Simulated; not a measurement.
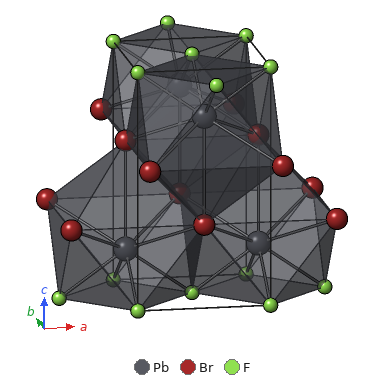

System: PbBrF, space group P4/nmm (No. 129). The picture shows the conventional cell.

Structure:
```xyz
6
Lattice="4.1800 0.0000 0.0000 0.0000 4.1800 0.0000 0.0000 0.0000 7.5900" Properties=species:S:1:pos:R:3 pbc="T T T"
Pb    0.0000    2.0900    1.4801
Pb    2.0900    0.0000    6.1100
Br    0.0000    2.0900    4.9335
Br    2.0900    0.0000    2.6565
F     2.0900    2.0900    0.0000
F     0.0000    0.0000    0.0000
```

Calculation: volume and cell lengths of one structure relaxed by several density functionals; plane waves with PAW datasets, Γ-centred k mesh. All runs: no spin polarisation.

- occupations: Gaussian
- smearing width: 0.02 eV

The space group named is that of the starting cell.

Describe the result: the volume by functional. The cases: PBE; PBE+D3(BJ); PBEsol.

PBEsol gives 21.65 Å³/atom, PBE+D3(BJ) 22.27 Å³/atom and PBE 24.20 Å³/atom. The gap on the k mesh, in eV, is 2.679 for PBE, 2.630 for PBE+D3(BJ) and 2.463 for PBEsol.

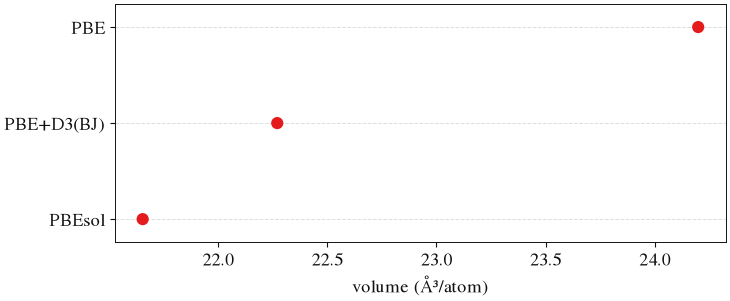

Wall times with 6 atoms in the input, where recorded: PBE+D3(BJ) cell relaxation, 34 s on 2 threads of Arm Neoverse N1; PBEsol cell relaxation, 56 s on one thread of Arm Neoverse V2; PBE cell relaxation, 2.7 min on one thread of Arm Neoverse V2. Each time covers all that its run computed. The hosts were shared with other jobs. The program was a development build.
